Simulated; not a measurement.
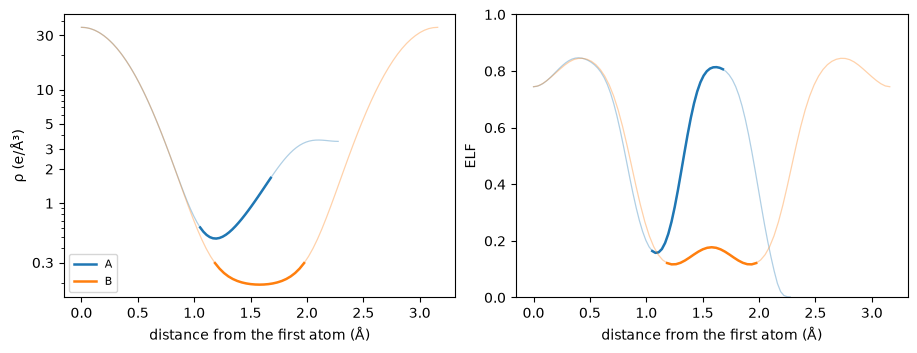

*HfN. Valence electron density and electron localisation function along straight lines between neighbouring atoms. Thin, pale parts lie inside the atomic spheres.*

Space group P6₃/mmc; a cell that goes back to a database of computed crystals (as listed there, or changed since), not necessarily the ambient phase.

All numbers below come from DFT PBE, scalar-relativistic, plane waves, PAW.

Core electrons are frozen (PAW), and the valence fields are smoothed inside the atomic spheres.

Q: Which curve belongs to which contact (Hf–Hf and Hf–N)? The first atom named is at distance zero.

A: Curve A: Hf–N (2.28 Å): the density is about 0.5 e/Å³ at the midpoint; the ELF peaks at about 0.80 in the valence shell of N, 0.7 Å from its nucleus, and is about 0.15 at the midpoint; no shared electron pair shows on this line. Curve B: Hf–Hf (3.16 Å): ρ at the midpoint is about 0.19 e/Å³; the ELF is about 0.20 at the midpoint; no shared electron pair shows on this line.

The PBE single point behind this (4 atoms in its input) took 71 s (wall time) on one thread of Arm Neoverse V2, with a peak memory of 0.76 GiB. Command: `dft run input.yaml --threads 1 --pin off --max-ram 2560MiB --backend cpu --events-out ev --progress --plain --runs-dir out`. The host was shared, and the program was a development build.
